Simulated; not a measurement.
```
Ga O H
1.0
     2.96465    0.00000    0.00000
     0.00000    4.33356    0.00000
     0.00000    0.00000    4.90007
Ga O H
2 4 2
Direct
  0.00000 0.77525 0.00125
  0.50000 0.22475 0.50125
  0.50000 0.00880 0.85026
  0.00000 0.99120 0.35026
  0.50000 0.49504 0.14305
  0.00000 0.50496 0.64305
  0.00000 0.69493 0.51875
  0.50000 0.30507 0.01875
```

Space group Pmn2₁; a structure from a database of computed crystals, not necessarily the ambient phase; not relaxed (largest force 0.5 eV/Å); computed pressure about −6 GPa in this cell; the program warned that a starting moment wasn't kept; spin-polarised, but the moments vanished.

The calculation used an electronic-structure code, Kohn-Sham DFT of a periodic cell, SVWN5, PseudoDojo LDA.

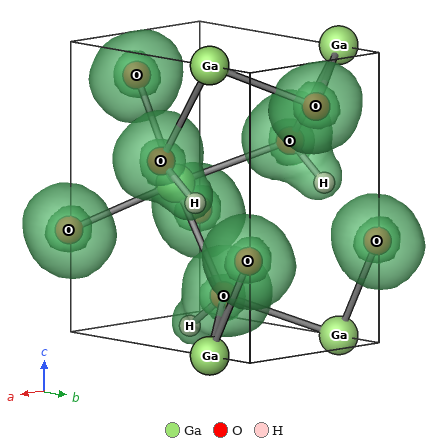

GaHO$_{2}$. Isosurface of the electron localisation function at 0.75 (green), seen at an oblique angle. Core shells and regions of very low density are left out. Sticks mark near contacts.

In a pseudopotential calculation such maps are meaningful between the atoms, not at the nuclei.

Question: What do the ELF domains correspond to?

Answer: The ELF exceeds this value in two regions wrapped around O (the valence shell of each) and two joined regions spread over several atoms (H, O), in which their bonds and any lone pairs are merged, counted in one cell of 8 atoms. Regions shared between cells count once.

Values along the shortest contacts:
O–H (1.02 Å): the ELF climbs to about 0.95 towards the hydrogen, as it does in any bond to H: an ordinary covalent bond to hydrogen. Ga–O (1.94 Å): the ELF peaks at about 0.85 in the valence shell of O, 0.6 Å from its nucleus, and is about 0.30 at the midpoint (no shared electron pair shows on this line).

Question: Does the calculation make it a metal, or give it a gap?

Answer: It is gapped, with a Kohn–Sham gap of 3.4 eV on the k-point mesh, an upper bound to the gap of this method.

Timing: the SVWN5 single point behind this (8 atoms in its input) needed 74 s on 4 threads of Arm Neoverse V1, with a peak memory of 1.2 GiB. The command was `dft run input.yaml --threads 4 --pin off --max-ram 10240MiB --backend cpu --events-out ev --progress --plain --runs-dir out`. The host was shared, so the time is rough. The program was a development build.
